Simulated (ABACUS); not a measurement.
# Electronic-structure run of PbS

PbS (Fm-3m, 2 atoms in the cell), computed with Kohn-Sham DFT of a periodic cell, revTPSS, SG15 ONCV 1.2 PBE, no spin polarisation (ABACUS 3.10.1).

The structure derives from an entry of the Crystallography Open Database. It belongs to a series of runs on one base structure; here: bands on the converged density.

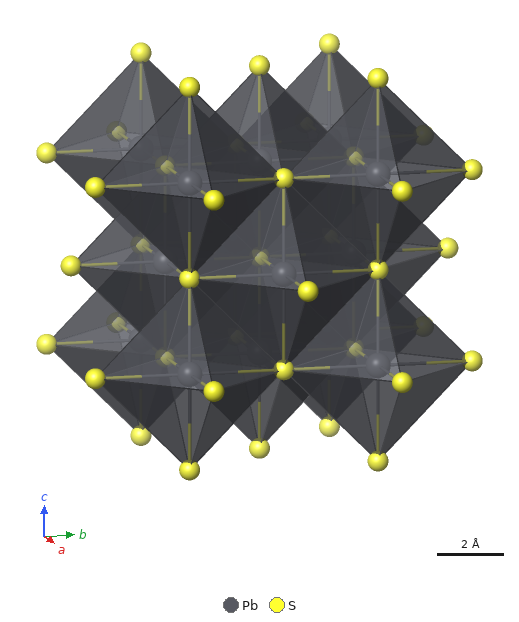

**Figure 1.** The input geometry (polyhedral view of the cell 4 times as large as that of the calculation, set on its symmetry axes, seen slightly off an axis; polyhedra are completed across the faces of the cell).

The input
```
INPUT_PARAMETERS
suffix              PbS
calculation         nscf
basis_type          pw
pseudo_dir          ./
symmetry            -1
dft_functional      MGGA_X_REVTPSS+MGGA_C_REVTPSS
ecutwfc             73.0
pseudo_rcut         7
nspin               1
nbands              20
ks_solver           dav
smearing_method     fd
smearing_sigma      0.00367493
scf_thr             1e-08
scf_nmax            100
mixing_type         broyden
mixing_beta         0.7
mixing_tau          1
init_chg            file
pw_diag_thr         1e-07
out_band            1
kpar                4
```

File STRU
```
ATOMIC_SPECIES
Pb 207.2000 Pb_ONCV_PBE-1.2.upf
S 32.0600 S_ONCV_PBE-1.2.upf

LATTICE_CONSTANT
1.8897261246

LATTICE_VECTORS
0.0000000000 2.9657500000 2.9657500000
2.9657500000 0.0000000000 2.9657500000
2.9657500000 2.9657500000 0.0000000000

ATOMIC_POSITIONS
Direct

Pb
0.0
1
0.0000000000 0.0000000000 0.0000000000 1 1 1

S
0.0
1
0.5000000000 0.5000000000 0.5000000000 1 1 1
```

File KPT
```
K_POINTS
12
Line
0.00000000 0.00000000 0.00000000 10 // G
0.50000000 0.00000000 0.50000000 10 // X
0.50000000 0.25000000 0.75000000 10 // W
0.37500000 0.37500000 0.75000000 10 // K
0.00000000 0.00000000 0.00000000 10 // G
0.50000000 0.50000000 0.50000000 10 // L
0.62500000 0.25000000 0.62500000 10 // U
0.50000000 0.25000000 0.75000000 10 // W
0.50000000 0.50000000 0.50000000 10 // L
0.37500000 0.37500000 0.75000000 1 // K
0.62500000 0.25000000 0.62500000 10 // U
0.50000000 0.00000000 0.50000000 1 // X
```

Run on 4 threads of Intel Xeon Gold (Sapphire Rapids), 64 GiB of memory available, shared host.

Launch command:
```bash
OMP_NUM_THREADS=1 mpirun -np 4 abacus > log
```

Output
```
ABACUS v3.10.1

               Atomic-orbital Based Ab-initio Computation at UStc

 ------------------------------------------------------------------------------------

 READING GENERAL INFORMATION
                           global_out_dir = OUT.PbS/
                           global_in_card = INPUT
                               pseudo_dir = ./
                              orbital_dir =
                                    DSIZE = 4
                                    GSIZE = 1

 READING UNITCELL INFORMATION
                                    ntype = 2
                  lattice constant (Bohr) = 1.88973
              lattice constant (Angstrom) = 1

 READING ATOM TYPE 1
                               atom label = Pb
                      L=0, number of zeta = 1
                      L=1, number of zeta = 1
                      L=2, number of zeta = 1
             number of atom for this type = 1

 READING ATOM TYPE 2
                               atom label = S
                      L=0, number of zeta = 1
                      L=1, number of zeta = 1
                      L=2, number of zeta = 1
             number of atom for this type = 1

                        TOTAL ATOM NUMBER = 2
DIRECT COORDINATES
    atom                   x                   y                   z     mag                  vx                  vy                  vz
taud_Pb1            0.0000000000        0.0000000000        0.0000000000  0.0000        0.0000000000        0.0000000000        0.0000000000
taud_S1            0.5000000000        0.5000000000        0.5000000000  0.0000        0.0000000000        0.0000000000        0.0000000000

                          Volume (Bohr^3) = 352.071
                             Volume (A^3) = 52.1715

 Lattice vectors: (Cartesian coordinate: in unit of a_0)
                   +0            +2.96575            +2.96575
             +2.96575                  +0            +2.96575
             +2.96575            +2.96575                  +0
 Reciprocal vectors: (Cartesian coordinate: in unit of 2 pi/a_0)
            -0.168591           +0.168591           +0.168591
            +0.168591           -0.168591           +0.168591
            +0.168591           +0.168591           -0.168591
 The esolver type has been set to : ksdft_pw

                PAO radial cut off (Bohr) = 7

 Read in pseudopotential file is Pb_ONCV_PBE-1.2.upf
                     pseudopotential type = NC
          exchange-correlation functional = PBE
                 nonlocal core correction = 0
                        valence electrons = 14
                                     lmax = 3
                           number of zeta = 0
                     number of projectors = 8
                           L of projector = 0
                           L of projector = 0
                           L of projector = 1
                           L of projector = 1
                           L of projector = 2
                           L of projector = 2
                           L of projector = 3
                           L of projector = 3
 XC functional updated to : MGGA_X_REVTPSS+MGGA_C_REVTPSS
          exchange-correlation functional = MGGA_X_REVTPSS+MGGA_C_REVTPSS
                PAO radial cut off (Bohr) = 7

 Read in pseudopotential file is S_ONCV_PBE-1.2.upf
                     pseudopotential type = NC
          exchange-correlation functional = PBE
                 nonlocal core correction = 0
                        valence electrons = 6
                                     lmax = 1
                           number of zeta = 0
                     number of projectors = 4
                           L of projector = 0
                           L of projector = 0
                           L of projector = 1
                           L of projector = 1
 XC functional updated to : MGGA_X_REVTPSS+MGGA_C_REVTPSS
          exchange-correlation functional = MGGA_X_REVTPSS+MGGA_C_REVTPSS
     initial pseudo atomic orbital number = 0

 SETUP THE ELECTRONS NUMBER
            electron number of element Pb = 14
      total electron number of element Pb = 14
             electron number of element S = 6
       total electron number of element S = 6
            AUTOSET number of electrons:  = 20
                           occupied bands = 10
                                   NBANDS = 20
                                   NLOCAL = 18

%%%%%%%%%%%%%%%%%%%%%%%%%%%%%%%%%%%%%%%%%%%%%%%%%%%%%%%%%%%%%%%%%%%%%%%%%%%%%%%%%%%%%%%%%%%%%%%%%%%%%%%%%%
 Warning: the number of valence electrons in pseudopotential > 4 for Pb: [Xe] 4f14 5d10 6s2 6p2
 Pseudopotentials with additional electrons can yield (more) accurate outcomes, but may be less efficient.
 If you're confident that your chosen pseudopotential is appropriate, you can safely ignore this warning.
%%%%%%%%%%%%%%%%%%%%%%%%%%%%%%%%%%%%%%%%%%%%%%%%%%%%%%%%%%%%%%%%%%%%%%%%%%%%%%%%%%%%%%%%%%%%%%%%%%%%%%%%%%

 SETUP THE PLANE WAVE BASIS
 energy cutoff for charge/potential (unit:Ry) = 292
            fft grid for charge/potential = [ 45, 45, 45 ]
                        fft grid division = [ 1, 1, 1 ]
        big fft grid for charge/potential = [ 45, 45, 45 ]
                                     nbxx = 91125
                                     nrxx = 91125

 SETUP PLANE WAVES FOR CHARGE/POTENTIAL
                    number of plane waves = 29627
                         number of sticks = 1261

 PARALLEL PW FOR CHARGE/POTENTIAL
     PROC   COLUMNS(POT)             PW
        1           1261          29627
 --------------- sum -------------------
        1           1261          29627
                            number of |g| = 312
                                  max |g| = 26.3766
                                  min |g| = 0

----------- Double Check Mixing Parameters Begin ------------
mixing_type: broyden
mixing_beta: 0.7
mixing_gg0: 1
mixing_gg0_min: 0.1
mixing_ndim: 8
----------- Double Check Mixing Parameters End ------------

 SETUP K-POINTS
                                    nspin = 1
                                   nkstot = 102
K-POINTS DIRECT COORDINATES
 KPOINTS    DIRECT_X    DIRECT_Y    DIRECT_Z  WEIGHT
       1  0.00000000  0.00000000  0.00000000  1.0000
       2  0.05000000  0.00000000  0.05000000  1.0000
       3  0.10000000  0.00000000  0.10000000  1.0000
       4  0.15000000  0.00000000  0.15000000  1.0000
       5  0.20000000  0.00000000  0.20000000  1.0000
       6  0.25000000  0.00000000  0.25000000  1.0000
       7  0.30000000  0.00000000  0.30000000  1.0000
       8  0.35000000  0.00000000  0.35000000  1.0000
       9  0.40000000  0.00000000  0.40000000  1.0000
      10  0.45000000  0.00000000  0.45000000  1.0000
      11  0.50000000  0.00000000  0.50000000  1.0000
      12  0.50000000  0.02500000  0.52500000  1.0000
      13  0.50000000  0.05000000  0.55000000  1.0000
      14  0.50000000  0.07500000  0.57500000  1.0000
      15  0.50000000  0.10000000  0.60000000  1.0000
      16  0.50000000  0.12500000  0.62500000  1.0000
      17  0.50000000  0.15000000  0.65000000  1.0000
      18  0.50000000  0.17500000  0.67500000  1.0000
      19  0.50000000  0.20000000  0.70000000  1.0000
      20  0.50000000  0.22500000  0.72500000  1.0000
      21  0.50000000  0.25000000  0.75000000  1.0000
      22  0.48750000  0.26250000  0.75000000  1.0000
      23  0.47500000  0.27500000  0.75000000  1.0000
      24  0.46250000  0.28750000  0.75000000  1.0000
      25  0.45000000  0.30000000  0.75000000  1.0000
      26  0.43750000  0.31250000  0.75000000  1.0000
      27  0.42500000  0.32500000  0.75000000  1.0000
      28  0.41250000  0.33750000  0.75000000  1.0000
      29  0.40000000  0.35000000  0.75000000  1.0000
      30  0.38750000  0.36250000  0.75000000  1.0000
[... 72 further k points ...]

           k-point number in this process = 26
       minimum distributed K point number = 25

[... K-POINTS CARTESIAN COORDINATES: 26 rows ...]

[... K-POINTS DIRECT COORDINATES: 26 rows ...]

 SETUP PLANE WAVES FOR WAVE FUNCTIONS
     energy cutoff for wavefunc (unit:Ry) = 73
              fft grid for wave functions = [ 45, 45, 45 ]
                    number of plane waves = 4621
                         number of sticks = 367

 PARALLEL PW FOR WAVE FUNCTIONS
     PROC   COLUMNS(POT)             PW
        1            367           4621
 --------------- sum -------------------
        1            367           4621

 SETUP NONLOCAL PSEUDOPOTENTIALS IN PLANE WAVE BASIS
 Pb non-local projectors:
 projector 1 L=0
 projector 2 L=0
 projector 3 L=1
 projector 4 L=1
 projector 5 L=2
 projector 6 L=2
 projector 7 L=3
 projector 8 L=3
 S non-local projectors:
 projector 1 L=0
 projector 2 L=0
 projector 3 L=1
 projector 4 L=1
      TOTAL NUMBER OF NONLOCAL PROJECTORS = 40

 Init Non-Local PseudoPotential table :
 Init Non-Local-Pseudopotential done.

                                     npwx = 3727

 -------------------------------------------
 NONSELF-CONSISTENT
 -------------------------------------------
                                 init_chg = file
 try to read charge from file
 Read in the charge density: OUT.PbS//PbS-CHARGE-DENSITY.restart
 try to read kinetic energy density from file
 Read in the kinetic energy density: OUT.PbS//PbS-TAU-DENSITY.restart

 PW ALGORITHM --------------- ION=   1  ELEC=   1--------------------------------
 k(1/102) Iter steps (avg)=12 threshold=1e-07
 k(2/102) Iter steps (avg)=12 threshold=1e-07
 k(3/102) Iter steps (avg)=13 threshold=1e-07
 k(4/102) Iter steps (avg)=14 threshold=1e-07
 k(5/102) Iter steps (avg)=16 threshold=1e-07
 k(6/102) Iter steps (avg)=21 threshold=1e-07
 k(7/102) Iter steps (avg)=21 threshold=1e-07
 k(8/102) Iter steps (avg)=22 threshold=1e-07
 k(9/102) Iter steps (avg)=20 threshold=1e-07
 k(10/102) Iter steps (avg)=19 threshold=1e-07
 k(11/102) Iter steps (avg)=18 threshold=1e-07
 k(12/102) Iter steps (avg)=21 threshold=1e-07
 k(13/102) Iter steps (avg)=32 threshold=1e-07
 k(14/102) Iter steps (avg)=20 threshold=1e-07
 k(15/102) Iter steps (avg)=19 threshold=1e-07
 k(16/102) Iter steps (avg)=19 threshold=1e-07
 k(17/102) Iter steps (avg)=21 threshold=1e-07
 k(18/102) Iter steps (avg)=20 threshold=1e-07
 k(19/102) Iter steps (avg)=19 threshold=1e-07
 k(20/102) Iter steps (avg)=20 threshold=1e-07
 k(21/102) Iter steps (avg)=18 threshold=1e-07
 k(22/102) Iter steps (avg)=18 threshold=1e-07
 k(23/102) Iter steps (avg)=18 threshold=1e-07
 k(24/102) Iter steps (avg)=22 threshold=1e-07
 k(25/102) Iter steps (avg)=22 threshold=1e-07
 k(26/102) Iter steps (avg)=24 threshold=1e-07
[... levels at 26 k points of this process ...]

 Density error is 0.00000000000
                          Error Threshold = 1.00000000000e-07
----------------------------------------------------------
     Energy           Rydberg                 eV
----------------------------------------------------------
 E_KohnSham     -133.1976509604      -1812.2470132763
 E_KS(sigma->0) -133.1976284413      -1812.2467068884
 E_Harris       -133.1976509604      -1812.2470132763
 E_band         -3.0343525211        -41.2844840270
 E_one_elec     -28.4723072766       -387.3856141680
 E_Hartree      24.6976855220        336.0292505115
 E_xc           -18.1933401310       -247.5330914334
 E_Ewald        -111.2296440367      -1513.3569454106
 E_entropy(-TS) -0.0000450382        -0.0006127758
 E_descf        0.0000000000         0.0000000000
 E_exx          0.0000000000         0.0000000000
 E_Fermi        0.6827180718         9.2888559034
----------------------------------------------------------

 charge density convergence is achieved
 final etot is -1812.2470133 eV
 EFERMI = 9.2888559034 eV

 STATE ENERGY(eV) AND OCCUPATIONS    NSPIN == 1
 1/26 kpoint (Cartesian) = 0.0000 0.0000 0.0000 (3719 pws)
       1       -7.49482      0.0196078
       2       -7.49482      0.0196078
       3       -7.49482      0.0196078
       4       -7.46584      0.0196078
       5       -7.46584      0.0196078
       6       -4.72485      0.0196078
       7        3.04875      0.0196078
       8        6.96763      0.0196078
       9        6.96763      0.0196078
      10        6.96763      0.0196078
      11        14.4319    4.17035e-47
      12        14.4319    4.17035e-47
      13        14.4319    4.17034e-47
      14        16.0139    7.57479e-61
      15        16.0139    7.57479e-61
      16        16.0139    7.57479e-61
      17        17.4667    1.82041e-73
      18        18.2143    5.85117e-80
      19        18.6375    1.23364e-83
      20        18.6375    1.23364e-83

 2/26 kpoint (Cartesian) = 0.0000 0.016859 0.0000 (3719 pws)
       1       -7.49551      0.0196078
       2       -7.49332      0.0196078
       3       -7.49332      0.0196078
       4       -7.46781      0.0196078
       5       -7.46517      0.0196078
       6       -4.69594      0.0196078
       7        2.94479      0.0196078
       8        6.93352      0.0196078
       9        6.93352      0.0196078
      10        7.13100      0.0196078
      11        13.8841    2.39169e-42
      12        14.3326    3.03796e-46
      13        14.3326    3.03796e-46
      14        15.7223    2.58250e-58
      15        16.2490    6.87372e-63
      16        16.2490    6.87371e-63
      17        17.8393    1.05718e-76
      18        18.3620    3.04683e-81
      19        18.6666    6.89251e-84
      20        19.1689    2.98950e-88

 3/26 kpoint (Cartesian) = 0.0000 0.033718 0.0000 (3727 pws)
       1       -7.49750      0.0196078
       2       -7.48893      0.0196078
       3       -7.48893      0.0196078
       4       -7.47448      0.0196078
       5       -7.46323      0.0196078
       6       -4.60911      0.0196078
       7        2.68769      0.0196078
       8        6.83494      0.0196078
       9        6.83494      0.0196078
      10        7.53773      0.0196078
      11        12.8048    5.66618e-33
      12        14.1616    9.30022e-45
      13        14.1616    9.30021e-45
      14        15.1993    9.02132e-54
      15        16.8209    7.41808e-68
      16        16.8209    7.41807e-68
      17        18.5014    1.87603e-82
      18        18.6049    2.36815e-83
      19        18.7537    1.20663e-84
      20        20.5259        0.00000

 4/26 kpoint (Cartesian) = 0.0000 0.050577 0.0000 (3691 pws)
       1       -7.50060      0.0196078
       2       -7.48748      0.0196078
       3       -7.48203      0.0196078
       4       -7.48203      0.0196078
       5       -7.46022      0.0196078
       6       -4.46486      0.0196078
       7        2.37625      0.0196078
       8        6.68288      0.0196078
       9        6.68288      0.0196078
      10        7.96180      0.0196078
      11        11.7975    3.17843e-24
      12        14.0526    8.21763e-44
      13        14.0526    8.21763e-44
      14        14.6813    2.84740e-49
      15        17.5755    2.06740e-74
      16        17.5755    2.06740e-74
      17        18.6888    4.42151e-84
      18        18.8988    6.62472e-86
      19        19.5259        0.00000
      20        22.1535        0.00000

 5/26 kpoint (Cartesian) = 0.0000 0.067437 0.0000 (3691 pws)
       1       -7.50798      0.0196078
       2       -7.50451      0.0196078
       3       -7.47320      0.0196078
       4       -7.47320      0.0196078
       5       -7.45641      0.0196078
       6       -4.26657      0.0196078
       7        2.08303      0.0196078
       8        6.49442      0.0196078
       9        6.49442      0.0196078
      10        7.99544      0.0196078
      11        11.3343    3.35402e-20
      12        14.0452    9.54071e-44
      13        14.0452    9.54070e-44
      14        14.2177    3.02578e-45
      15        18.4380    6.67061e-82
      16        18.4380    6.67060e-82
      17        18.9525    2.26597e-86
      18        19.1012    1.15785e-87
      19        20.5506        0.00000
      20        23.8150        0.00000

 6/26 kpoint (Cartesian) = 0.0000 0.084296 0.0000 (3727 pws)
       1       -7.53546      0.0196078
       2       -7.50884      0.0196078
       3       -7.46324      0.0196078
       4       -7.46324      0.0196078
       5       -7.45220      0.0196078
       6       -4.02317      0.0196078
       7        1.85008      0.0196078
       8        6.29022      0.0196078
       9        6.29022      0.0196078
      10        7.38832      0.0196078
      11        11.6566    5.32693e-23
      12        13.8213    8.39615e-42
      13        14.1356    1.56398e-44
      14        14.1356    1.56398e-44
      15        19.3062        0.00000
      16        19.3578        0.00000
      17        19.3578        0.00000
      18        19.3588        0.00000
      19        21.6630        0.00000
      20        24.8538        0.00000

[... levels at 20 further k points ...]

 --------------------------------------------
 !FINAL_ETOT_IS -1812.247013276258 eV
 --------------------------------------------

 Output bands in file: OUT.PbS/BANDS_1.dat
```

Summary

| quantity | value |
| --- | --- |
| outcome | converged |
| space group (tolerance 0.01 Å) | Fm-3m (225) |
| electrons treated | 20 |
| Fermi energy of the self-consistent step | 9.365 eV |
| gap on the band path | 0.36 eV |
| wall time | 37 s (CPU time 2.4 min) |
| peak memory | 0.48 GiB |

Remarks

Spin–orbit coupling is left out, which matters for Pb.
